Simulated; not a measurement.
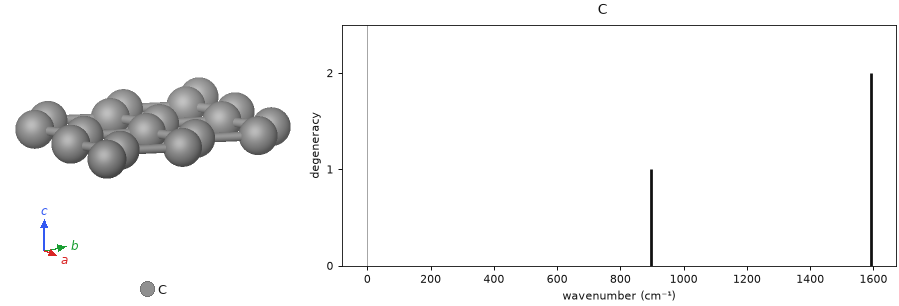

The picture above shows the zone-centre optical phonon frequencies (the three acoustic modes are left out) for C, space group P6/mmm (No. 191). The slab (repeated in the plane, vacuum cut away) is drawn beside the plot.

The given structure:
```
CELL_PARAMETERS angstrom
2.44475 0.00000 0.00000
-1.22237 2.11721 0.00000
0.00000 0.00000 8.52562
ATOMIC_POSITIONS crystal
C 0.33333 0.66667 0.00000
C 0.66667 0.33333 0.00000
```

Calculation: harmonic phonon frequencies at the zone centre with atoms at rest in the given cell, without the long-range term of polar modes, the three translations left out, imaginary frequencies are negative; plane waves with PAW datasets, Γ-centred k mesh. Level: LDA, no spin polarisation.

```csv
setting,value
wave cutoff,420 eV
k mesh,18×18×6
occupations,Fermi–Dirac
smearing width,0.15 eV
pressure,0 GPa
phonon method,linear response
```

### Is the structure dynamically stable by these modes?

No frequency is imaginary, so the structure is stable to these displacements (zone-boundary modes weren't tested here).

### What is the highest frequency?

The highest mode lies at 1590.9 cm⁻¹.

Note: metal sensitive to the k mesh.

The LDA phonon run behind this took 12 s of wall time on one thread of Intel Xeon 6975P-C (Granite Rapids), with a peak memory of 0.65 GiB. Command: `dft run input.yaml --threads 1 --pin off --max-ram 3072MiB --backend cpu --events-out ev --progress --plain --runs-dir out`. The host was shared, so the time is rough. The program was a development build.
